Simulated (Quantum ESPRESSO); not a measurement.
# Single-point calculation of SnO (part 1 of 2)

The run: single-point calculation of SnO (P4/nmm, 4 atoms in the cell). Method and program: Kohn-Sham DFT of a periodic cell, r2SCAN, SG15 PBE 1.2, no spin polarisation (Quantum ESPRESSO 7.5).

The structure derives from a Materials Project entry. The volume is scaled by 0.96.

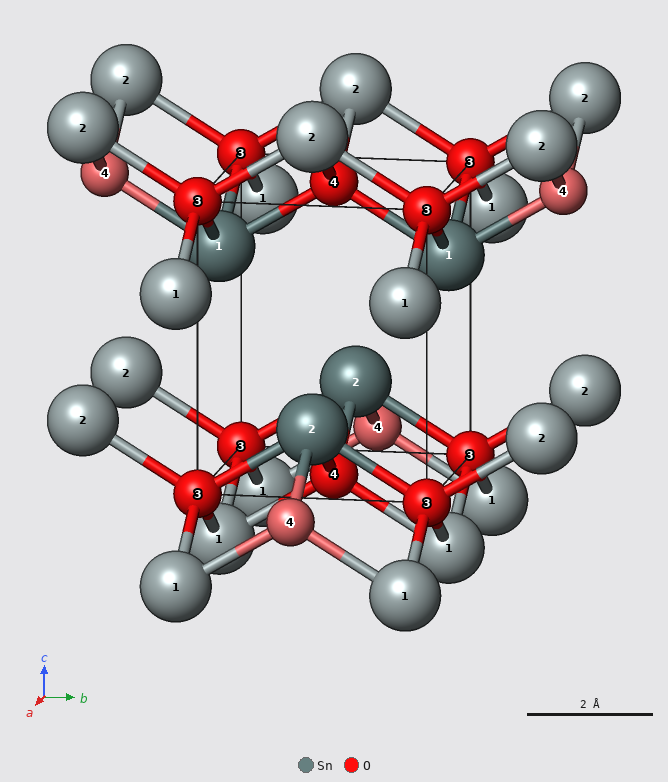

**Figure 1.** The input geometry (ball-and-stick view of the cell of the calculation, seen slightly off an axis; neighbours outside the cell are drawn fainter; atoms are numbered from 1 in the order of the input). An atom can appear more than once, as a periodic image. Near neighbours in the periodic cell (some may lie outside the picture): Sn has 4 O at 2.20 Å; O has 4 Sn at 2.20 Å.

**Key numbers**

| quantity | value |
| --- | --- |
| outcome | converged |
| space group (tolerance 0.01 Å) | P4/nmm (129) |
| electrons treated | 40 |
| free energy | −4133.7511 eV |
| Fermi energy | 11.826 eV |
| gap on the k-point mesh | 0.39 eV |
| pressure | 3.68 GPa |
| largest force (length of the vector) | 0.350 eV/Å |
| hardware | 2 threads of Arm Neoverse V2, 24 GiB of memory available, shared host |
| wall time | 2.1 min (CPU time 4.2 min) |
| peak memory | 0.32 GiB |

Further notes kept with the run: potentials made for another functional. Points of doubt noted for this run: coarse mesh; potentials made for another functional.

**The input**
```
&CONTROL
  calculation = 'scf'
  prefix = 'pwscf'
  outdir = './tmp'
  pseudo_dir = './pseudo'
  tprnfor = .true.
  tstress = .true.
  disk_io = 'nowf'
/
&SYSTEM
  ibrav = 0
  nat = 4
  ntyp = 2
  ecutwfc = 88
  nbnd = 28
  input_dft = 'r2scan'
  occupations = 'smearing'
  smearing = 'fd'
  degauss = 0.00367493
  nosym = .true.
  nr1 = 48
  nr2 = 48
  nr3 = 60
/
&ELECTRONS
  conv_thr = 1d-08
  electron_maxstep = 120
  mixing_beta = 0.5
/
ATOMIC_SPECIES
Sn   118.7100 Sn_ONCV_PBE-1.2.upf
O     15.9990 O_ONCV_PBE-1.2.upf
CELL_PARAMETERS angstrom
   3.7621524798    0.0000000000    0.0000000000
   0.0000000000    3.7621524798    0.0000000000
   0.0000000000    0.0000000000    4.8208658347
ATOMIC_POSITIONS crystal
Sn     0.5000000000    0.0000000000    0.7646261400
Sn     0.0000000000    0.5000000000    0.2353738600
O      0.0000000000    0.0000000000    0.0000000000
O      0.5000000000    0.5000000000    0.0000000000
K_POINTS automatic
4 4 3 0 0 0
```

Launched with:
```bash
OMP_NUM_THREADS=1 mpirun -n 2 pw.x -nk 2 -in pw.in > pw.out
```

**Log**
```
This program is part of the open-source Quantum ESPRESSO suite
     for quantum simulation of materials; please cite
         "P. Giannozzi et al., J. Phys.:Condens. Matter 21 395502 (2009);
         "P. Giannozzi et al., J. Phys.:Condens. Matter 29 465901 (2017);
         "P. Giannozzi et al., J. Chem. Phys. 152 154105 (2020);
          URL
     in publications or presentations arising from this work. More details at

     IMPORTANT: XC functional enforced from input :
     Exchange-correlation= R2SCAN
                           (   0   0   0   0   0 497 498)
     Any further DFT definition will be discarded
     Please, verify this is what you really want

     K-points division:     npool     =       2
     Subspace diagonalization in iterative solution of the eigenvalue problem:
     a serial algorithm will be used

     G-vector sticks info
     --------------------
     sticks:   dense  smooth     PW     G-vecs:    dense   smooth      PW
     Sum        1425    1425    405                51383    51383    7913

     Using Slab Decomposition

     bravais-lattice index     =            0
     lattice parameter (alat)  =       7.1094  a.u.
     unit-cell volume          =     460.4627 (a.u.)^3
     number of atoms/cell      =            4
     number of atomic types    =            2
     number of electrons       =        40.00
     number of Kohn-Sham states=           28
     kinetic-energy cutoff     =      88.0000  Ry
     charge density cutoff     =     352.0000  Ry
     scf convergence threshold =      1.0E-08
     mixing beta               =       0.5000
     number of iterations used =            8  plain     mixing
     Exchange-correlation= R2SCAN
                           (   0   0   0   0   0 497 498)

     celldm(1)=   7.109438  celldm(2)=   0.000000  celldm(3)=   0.000000
     celldm(4)=   0.000000  celldm(5)=   0.000000  celldm(6)=   0.000000

     crystal axes: (cart. coord. in units of alat)
               a(1) = (   1.000000   0.000000   0.000000 )
               a(2) = (   0.000000   1.000000   0.000000 )
               a(3) = (   0.000000   0.000000   1.281412 )

     reciprocal axes: (cart. coord. in units 2 pi/alat)
               b(1) = (  1.000000  0.000000  0.000000 )
               b(2) = (  0.000000  1.000000  0.000000 )
               b(3) = (  0.000000  0.000000  0.780389 )

     PseudoPot. # 1 for Sn read from file:
     Sn_ONCV_PBE-1.2.upf
     Pseudo is Norm-conserving, Zval = 14.0
     Generated using ONCVPSP code by D. R. Hamann
     Using radial grid of  602 points,  6 beta functions with:
                l(1) =   0
                l(2) =   0
                l(3) =   1
                l(4) =   1
                l(5) =   2
                l(6) =   2

     PseudoPot. # 2 for O  read from file:
     O_ONCV_PBE-1.2.upf
     Pseudo is Norm-conserving, Zval =  6.0
     Generated using ONCVPSP code by D. R. Hamann
     Using radial grid of  602 points,  4 beta functions with:
                l(1) =   0
                l(2) =   0
                l(3) =   1
                l(4) =   1

     atomic species   valence    mass     pseudopotential
     Sn               14.00   118.71000     Sn( 1.00)
     O                 6.00    15.99900     O ( 1.00)

     No symmetry found

   Cartesian axes

     site n.     atom                  positions (alat units)
         1        Sn     tau(   1) = (   0.5000000   0.0000000   0.9798008  )
         2        Sn     tau(   2) = (   0.0000000   0.5000000   0.3016108  )
         3        O      tau(   3) = (   0.0000000   0.0000000   0.0000000  )
         4        O      tau(   4) = (   0.5000000   0.5000000   0.0000000  )

     number of k points=    26  Fermi-Dirac smearing, width (Ry)=  0.0037
                       cart. coord. in units 2pi/alat
        k(    1) = (   0.0000000   0.0000000   0.0000000), wk =   0.0416667
        k(    2) = (   0.0000000   0.0000000   0.2601298), wk =   0.0833333
        k(    3) = (   0.0000000   0.2500000   0.0000000), wk =   0.0833333
        k(    4) = (   0.0000000   0.2500000   0.2601298), wk =   0.0833333
        k(    5) = (   0.0000000   0.2500000  -0.2601298), wk =   0.0833333
        k(    6) = (   0.0000000  -0.5000000   0.0000000), wk =   0.0416667
        k(    7) = (   0.0000000  -0.5000000   0.2601298), wk =   0.0833333
        k(    8) = (   0.2500000   0.0000000   0.0000000), wk =   0.0833333
        k(    9) = (   0.2500000   0.0000000   0.2601298), wk =   0.0833333
        k(   10) = (   0.2500000   0.0000000  -0.2601298), wk =   0.0833333
        k(   11) = (   0.2500000   0.2500000   0.0000000), wk =   0.0833333
        k(   12) = (   0.2500000   0.2500000   0.2601298), wk =   0.0833333
        k(   13) = (   0.2500000   0.2500000  -0.2601298), wk =   0.0833333
        k(   14) = (   0.2500000  -0.5000000   0.0000000), wk =   0.0833333
        k(   15) = (   0.2500000  -0.5000000   0.2601298), wk =   0.0833333
        k(   16) = (   0.2500000  -0.5000000  -0.2601298), wk =   0.0833333
        k(   17) = (   0.2500000  -0.2500000   0.0000000), wk =   0.0833333
        k(   18) = (   0.2500000  -0.2500000   0.2601298), wk =   0.0833333
        k(   19) = (   0.2500000  -0.2500000  -0.2601298), wk =   0.0833333
        k(   20) = (  -0.5000000   0.0000000   0.0000000), wk =   0.0416667
        k(   21) = (  -0.5000000   0.0000000   0.2601298), wk =   0.0833333
        k(   22) = (  -0.5000000   0.2500000   0.0000000), wk =   0.0833333
        k(   23) = (  -0.5000000   0.2500000   0.2601298), wk =   0.0833333
        k(   24) = (  -0.5000000   0.2500000  -0.2601298), wk =   0.0833333
        k(   25) = (  -0.5000000  -0.5000000   0.0000000), wk =   0.0416667
        k(   26) = (  -0.5000000  -0.5000000   0.2601298), wk =   0.0833333

     Dense  grid:    51383 G-vectors     FFT dimensions: (  48,  48,  60)

     WARNING: libxc functional with ID  497 depends
      on external parameters: check the user_guide of
      QE if you need to modify them or to check their
      default values.

     WARNING: libxc functional with ID  498 depends
      on external parameters: check the user_guide of
      QE if you need to modify them or to check their
      default values.

     Initial potential from superposition of free atoms

     starting charge      39.8248, renormalised to      40.0000
     Starting wfcs are random

     Self-consistent Calculation

     iteration #  1     ecut=    88.00 Ry     beta= 0.50
     Davidson diagonalization with overlap
     ethr =  1.00E-02,  avg # of iterations =  9.2

     total energy              =    -303.33275023 Ry
     estimated scf accuracy    <      56.62419925 Ry

     iteration #  2     ecut=    88.00 Ry     beta= 0.50
     Davidson diagonalization with overlap
     ethr =  1.00E-02,  avg # of iterations =  1.0

     total energy              =    -303.62275200 Ry
     estimated scf accuracy    <      11.78522175 Ry

     iteration #  3     ecut=    88.00 Ry     beta= 0.50
     Davidson diagonalization with overlap
     ethr =  1.00E-02,  avg # of iterations =  1.0

     total energy              =    -303.68880904 Ry
     estimated scf accuracy    <       5.26362291 Ry

     iteration #  4     ecut=    88.00 Ry     beta= 0.50
     Davidson diagonalization with overlap
     ethr =  1.00E-02,  avg # of iterations =  1.0

     total energy              =    -303.82171671 Ry
     estimated scf accuracy    <       0.02062585 Ry

     iteration #  5     ecut=    88.00 Ry     beta= 0.50
     Davidson diagonalization with overlap
     ethr =  5.16E-05,  avg # of iterations =  2.5

     total energy              =    -303.82498551 Ry
     estimated scf accuracy    <       0.00116064 Ry

     iteration #  6     ecut=    88.00 Ry     beta= 0.50
     Davidson diagonalization with overlap
     ethr =  2.90E-06,  avg # of iterations =  3.4

     total energy              =    -303.82507014 Ry
     estimated scf accuracy    <       0.00189894 Ry

     iteration #  7     ecut=    88.00 Ry     beta= 0.50
     Davidson diagonalization with overlap
     ethr =  2.90E-06,  avg # of iterations =  1.0

     total energy              =    -303.82509948 Ry
     estimated scf accuracy    <       0.00000983 Ry

     iteration #  8     ecut=    88.00 Ry     beta= 0.50
     Davidson diagonalization with overlap
     ethr =  2.46E-08,  avg # of iterations =  2.1

     total energy              =    -303.82510049 Ry
     estimated scf accuracy    <       0.00000489 Ry

     iteration #  9     ecut=    88.00 Ry     beta= 0.50
     Davidson diagonalization with overlap
     ethr =  1.22E-08,  avg # of iterations =  1.0

     total energy              =    -303.82510055 Ry
     estimated scf accuracy    <       0.00000102 Ry

     iteration # 10     ecut=    88.00 Ry     beta= 0.50
     Davidson diagonalization with overlap
     ethr =  2.55E-09,  avg # of iterations =  1.0

     total energy              =    -303.82510056 Ry
     estimated scf accuracy    <       0.00000026 Ry

     iteration # 11     ecut=    88.00 Ry     beta= 0.50
     Davidson diagonalization with overlap
     ethr =  6.46E-10,  avg # of iterations =  1.1

     End of self-consistent calculation

          k = 0.0000 0.0000 0.0000 (  6399 PWs)   bands (ev):

   -10.6849 -10.2577  -9.7970  -9.7970  -9.7927  -9.7306  -9.7267  -9.6583
    -9.6299  -9.6299  -9.5725  -6.9332   3.4889   4.6033   4.9901   4.9901
     7.9474   8.2240   8.2240  11.6487  14.0675  16.3516  16.8469  16.8469
    17.8102  17.8102  19.0179  19.8459

          k = 0.0000 0.0000 0.2601 (  6415 PWs)   bands (ev):

   -10.6718 -10.2560  -9.8079  -9.7701  -9.7701  -9.7136  -9.7082  -9.6714
    -9.6602  -9.6602  -9.5687  -6.9324   2.1742   5.0799   5.0799   7.0837
     7.9044   8.2095   8.2095  10.3717  13.5501  15.2596  15.2596  15.9427
    19.7333  19.9396  19.9396  20.5846

          k = 0.0000 0.2500 0.0000 (  6417 PWs)   bands (ev):
```
